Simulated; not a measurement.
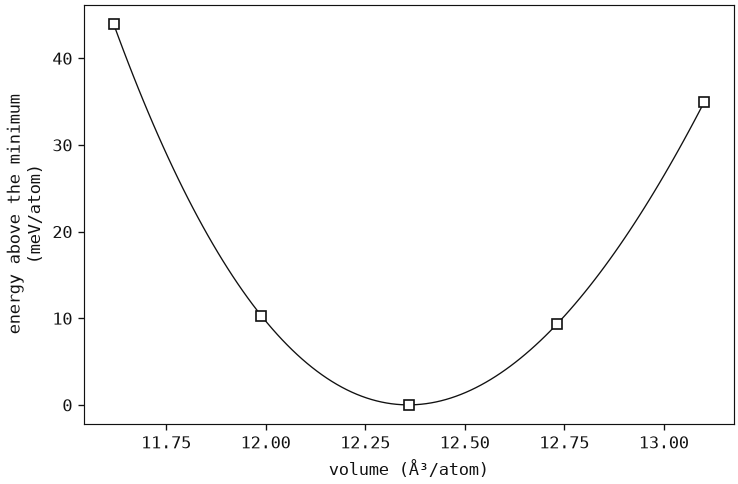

Plotted: energy above the minimum against volume for SiRu, space group Pm-3m (No. 221).

Structure:
```
Si Ru
1.0
     2.91304    0.00000    0.00000
     0.00000    2.91304    0.00000
     0.00000    0.00000    2.91304
Si Ru
1 1
Cartesian
  1.4565 1.4565 1.4565
  0.0000 0.0000 0.0000
```

Calculation: third-order Birch-Murnaghan fit to density functional energies at scaled volumes of the given relaxed cell, shape and atoms relaxed at each volume (as far as symmetry leaves them free); energies count from the fitted minimum; plane waves with PAW datasets, Γ-centred k mesh. Level: r2SCAN, no spin polarisation.

```tsv
setting	value
wave cutoff	500 eV
k mesh	14×14×14
occupations	Gaussian
smearing width	0.1 eV
```

From this curve and the settings, what does the calculation give for the pressure at the same points?

The pressure falls from 20.16 GPa at volume 11.618 Å³/atom to −14.22 GPa at 13.101 Å³/atom, and changes sign near 12.36 Å³/atom.

```tsv
volume (Å³/atom)	pressure (GPa)
11.618	20.16
11.989	9.22
12.360	0.00
12.731	-7.74
13.101	-14.22
```

Wall times with 2 atoms in the input, where recorded: r2SCAN single point (4 runs), 3.3 to 4 s each; r2SCAN cell relaxation, 14 s. They ran on one thread of Intel Xeon Platinum 8488C (Sapphire Rapids). The times give a sense of scale, and aren't a controlled comparison. The hosts were shared, so the times are rough. The program was a development build.
